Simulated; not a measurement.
**Run report: CdHgTe2, single-point calculation**

- system: CdHgTe2 (R3m, 4 atoms in the cell)
- method: DFT PBE, scalar-relativistic, plane waves, PAW

The structure derives from a Materials Project entry. The run did not end well. It belongs to a series of runs on one base structure; here: kmesh: [18, 18, 18] Gamma-centred.

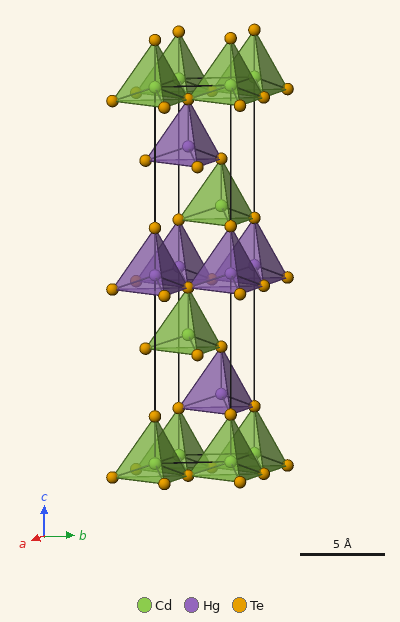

**Figure 1.** The structure as given in the input (polyhedral view of the cell 3 times as large as that of the calculation, set on its symmetry axes, seen slightly off an axis; polyhedra are completed across the faces of the cell).

### The input
```yaml
crystal:
  lattice:
    - [2.3236307016, 1.341548811, 7.5833531998]
    - [-2.3236307016, 1.341548811, 7.5833531998]
    - [0.0, -2.6830976221, 7.5833531998]
  atoms:
    - { symbol: Cd, position: [0.99982653, 0.99982653, 0.99982653] }
    - { symbol: Hg, position: [0.50000908, 0.50000908, 0.50000908] }
    - { symbol: Te, position: [0.12481884, 0.12481884, 0.12481884] }
    - { symbol: Te, position: [0.62534555, 0.62534555, 0.62534555] }
basis:
  ecutwfc: 420
kpoints:
  mp_grid: { grid: [18, 18, 18] }
hamiltonian:
  xc: pbe
scf:
  occupations: { method: gaussian, width: 0.1 }
output:
  forces: true
  stress: true
  eigenvalues: true
```

Machine: 1 thread of AMD EPYC (Zen 3), 32 GiB of memory available, shared host.

Command:
```bash
dft run input.yaml --threads 1 --pin off --max-ram 2560MiB --backend cpu --events-out ev --progress --plain --runs-dir out
```

### The program's output
```
basis.fft_grid_basis auto: the FFT boxes are laid along the combinations [[1, 0, -1], [0, 1, -1], [0, 0, 1]] of the cell's own vectors, 4.647, 4.647 and 8.044 Å long. The dense box has 32×32×54 points. Along the cell's own vectors, as sized, it would have 54×54×54, 2.85 times as many. Of the 6 symmetry operations that the crystal satisfies within crystal.symmetry.tolerance (time reversal apart; of a slab, those that keep its plane) the dense box along the cell's own vectors carries 6, and the one as laid loses 4 of those. basis.fft_grid_basis: typed keeps the cell's own vectors: state it where this run's energies or levels are differenced outside the engine with another run's, or held beside a run that keeps those vectors.
Engine: dft, x86_64-unknown-linux-gnu
Pseudopotentials: kind: paw
Pseudopotential: Cd, paw, valence charge 20, recommended cutoff 420 eV (normal), Cd.paw
Pseudopotential: Hg, paw, valence charge 20, recommended cutoff 420 eV (normal), Hg.paw
Pseudopotential: Te, paw, valence charge 16, recommended cutoff 420 eV (normal), Te.paw
Functional definition: PBE
  parameter kappa = 0.804
  parameter beta = 0.06672455060314922
  exchange = pbe_x(kappa = kappa, mu = beta*pi^2/3)
  correlation = pbe_c(beta = beta)
Crystal: 4 atoms, lattice volume = 141.836 Å³
Basis set: ecut = 420 eV, 2791 PW (Γ), FFT grids on a1−a3, a2−a3, a3, exchange–correlation on 64×64×108 points (8 copies of the dense FFT grid, shifted against one another)
Bands: 44, of which v1, the nominal top of the filled ones, is band 36 counted from 1 (35 counted from 0)
Symmetry: 6 space group operations
Space group: R3m (ITA 160), of the structure as read, at distance tolerance 5.2e-5 Å
k-points: 580 of 5832 (time reversal used)
Non-local potential: Cd, projectors of the file, l = 0: 3, l = 1: 2, l = 2: 2, l = 3: 1
Non-local potential: Hg, projectors of the file, l = 0: 3, l = 1: 2, l = 2: 2, l = 3: 1
Non-local potential: Te, projectors of the file, l = 0: 2, l = 1: 2, l = 2: 2, l = 3: 2
PAW form: soft (Blöchl's): semilocal exchange-correlation on the pseudo side does not see the compensation charge
PAW one-centre angular grid: Cd, 590 points (default); XC on 64 Gauss nodes
PAW one-centre angular grid: Hg, 590 points (default); XC on 64 Gauss nodes
PAW one-centre angular grid: Te, 590 points (default); XC on 64 Gauss nodes
Initial density: superposition of atomic densities (neutral atoms: chi_scale 0, normalization atom), corrected by the library's trained network
Initial wavefunctions: pseudopotential atomic-orbital guess
Functional: x = pbe(κ = 0.804, μ = 0.2195149727645171), c = pbe(β = 0.06672455060314922)
SCF iter   1: F=—  HF=-36029.063599 eV  |F-HF|=—  |Δ(HF+E_count)|=         —  Δρ=1.21e-3  dr2=4.90e-3  ethr=1.77e-3  ⟨swp⟩=8.0  Hψ=106049  notcnv=0  defer=80
preconditioner: auto → Resta (q_TF=auto, 2.437 Å⁻¹)  ε∞=4.0  [insulator: Δε(μ)=0.157 eV  Ē_g=10.811 eV  σ=0.100 eV  W_gap=0.69  n_scr=28 (ndim 8)  ℏωp=18.7 eV  f_vac=0.200  D(μ)=0.02/eV (n_scr^D=0)  ε∞_Penn≈4.0]
SCF iter   2: F=—  HF=-36029.063616 eV  |F-HF|=—  |Δ(HF+E_count)|=   1.73e-5  Δρ=7.75e-4  dr2=1.96e-3  ethr=6.80e-6  ⟨swp⟩=2.0  Hψ=40623  notcnv=0  defer=110
SCF iter   3: F=—  HF=-36029.063630 eV  |F-HF|=—  |Δ(HF+E_count)|=   1.41e-5  Δρ=3.56e-4  dr2=1.62e-4  ethr=2.72e-6  ⟨swp⟩=2.0  Hψ=34497  notcnv=0  defer=3
automatic band count: iteration 3 solves 43 bands in place of 44: the levels show a gap, and the empty bands left out lie too high to hold charge; the band table lists the bands solved (type scf.n_extra_bands for more)
SCF iter   4: F=—  HF=-36029.063627 eV  |F-HF|=—  |Δ(HF+E_count)|=   3.34e-6  Δρ=1.28e-4  dr2=3.75e-5  ethr=2.25e-7  ⟨swp⟩=2.0  Hψ=43139  notcnv=0  defer=3
SCF iter   5: F=—  HF=-36029.063672 eV  |F-HF|=—  |Δ(HF+E_count)|=   4.48e-5  Δρ=5.91e-5  dr2=6.91e-6  ethr=5.20e-8  ⟨swp⟩=2.0  Hψ=33250  notcnv=0  defer=3
SCF iter   6: F=—  HF=-36029.063681 eV  |F-HF|=—  |Δ(HF+E_count)|=   9.41e-6  Δρ=1.81e-5  dr2=5.22e-7  ethr=9.59e-9  ⟨swp⟩=2.0  Hψ=43776  notcnv=0  defer=3
```

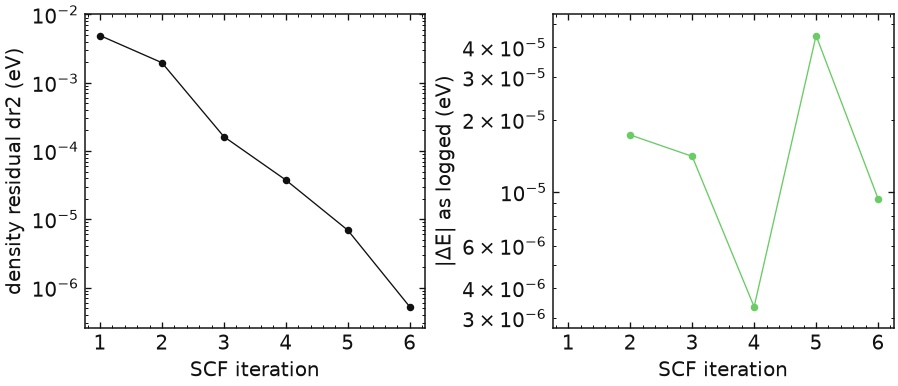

**Figure 2.** Convergence of the self-consistent field: density residual dr2 and size of the energy change against the SCF iteration. The run ended after 6 iterations.

### Outcome

- outcome: stopped at the time limit
- space group (tolerance 0.01 Å): R3m (160)
- wall time: 7.4 min
- peak memory: 2.3 GiB

### Diagnosis

The run was cut off by its time limit, so the output is incomplete.
